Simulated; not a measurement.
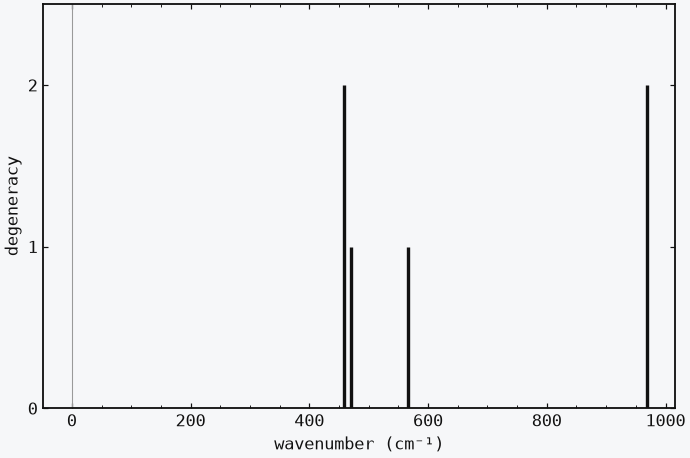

How it was computed, with an electronic-structure code: harmonic phonon frequencies at the zone centre with atoms at rest in the given cell, without the long-range term of polar modes, the three translations left out, imaginary frequencies are negative; plane waves with PAW datasets, Γ-centred k mesh. Level: LDA, no spin polarisation.

```csv
setting,value
wave cutoff,420 eV
k mesh,18×18×14
occupations,Fermi–Dirac
smearing width,0.15 eV
pressure,6 GPa
phonon method,linear response
```

The given structure:
```cif
data_structure
_symmetry_space_group_name_H-M 'P 1'
_symmetry_Int_Tables_number 1
_cell_length_a 2.9329
_cell_length_b 2.9329
_cell_length_c 2.8364
_cell_angle_alpha 90.000
_cell_angle_beta 90.000
_cell_angle_gamma 120.000
_cell_volume 21.13
loop_
_atom_site_label
_atom_site_type_symbol
_atom_site_fract_x
_atom_site_fract_y
_atom_site_fract_z
_atom_site_occupancy
Cr1 Cr 0.00000 0.00000 0.00000 1
B1 B 0.33333 0.66667 0.50000 1
B2 B 0.66667 0.33333 0.50000 1
```

Zone-centre optical phonon frequencies (the three acoustic modes are left out) for CrB₂, space group P6/mmm (No. 191).

No frequency is imaginary, so the structure is stable to these displacements (zone-boundary modes weren't tested here). The highest mode lies at 968.2 cm⁻¹. The optical modes lie at 457.7 (×2), 470.1, 565.6, 968.2 (×2) cm⁻¹.

Note: metal sensitive to the k mesh; no spin polarisation, a magnetic state may lie lower.

The LDA phonon run behind this took 74 s of wall time on one thread of Arm Neoverse V2, with a peak memory of 1 GiB. The command was `dft run input.yaml --threads 1 --pin off --max-ram 3072MiB --backend cpu --events-out ev --progress --plain --runs-dir out`. The host was shared with other jobs. The program was a development build.
